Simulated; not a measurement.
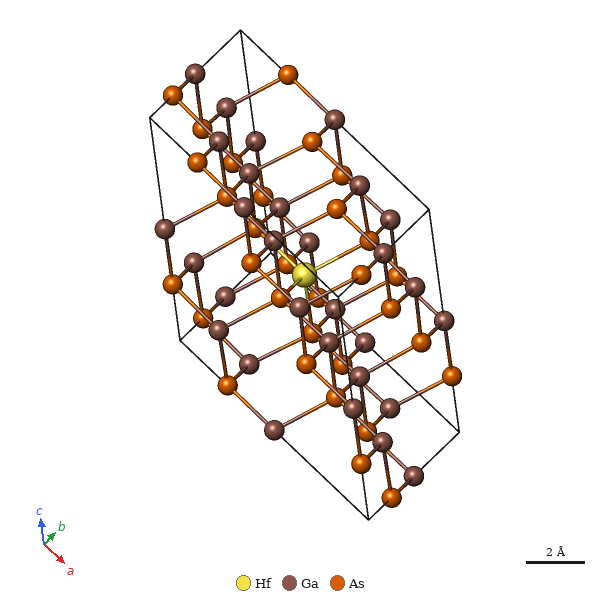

Drawn in the ball-and-stick manner and seen slightly off an axis. The supercell is drawn as a box. The host is GaAs, in a cell of 32 sites, and the cell is neutral.

Question: Identify the point defect.

Answer: Hafnium on a gallium site (a substitutional impurity). It is bonded to four As in a tetrahedral arrangement at about 2.6 Å.

All computed values are from the program, DFT PBEsol, scalar-relativistic, plane waves, PAW. Settings: a cutoff energy of 420 eV, a 2×2×2 sampling of the Brillouin zone, Gaussian smearing of 0.02 eV, collinear spins.

Question: Does the calculation give a net moment?

Answer: Yes, 1.0 μB in the cell.

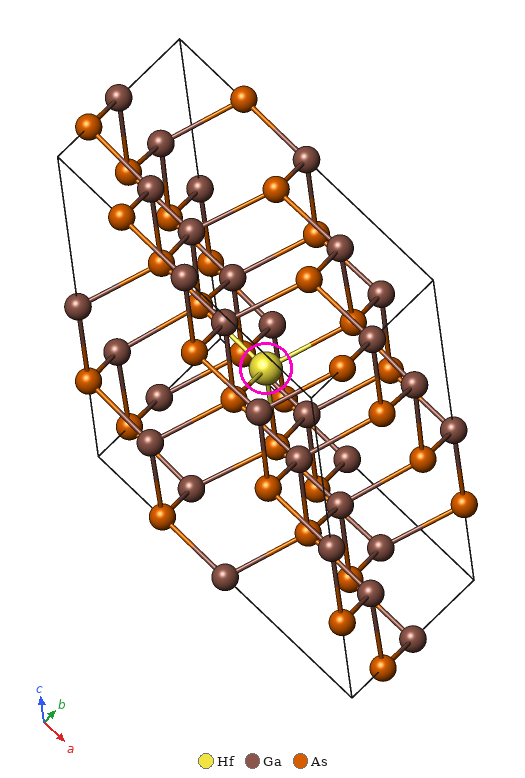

The same cell with a ring at the defect's site.

The atoms were relaxed in the host's cell with the program, DFT PBEsol, scalar-relativistic, plane waves, PAW.

Time and hardware: the PBEsol relaxation behind this (32 atoms in its input) took 1.9 min on 8 threads of Arm Neoverse V2, with a peak memory of 4.1 GiB. The machine was shared with other jobs. The program was a development build.
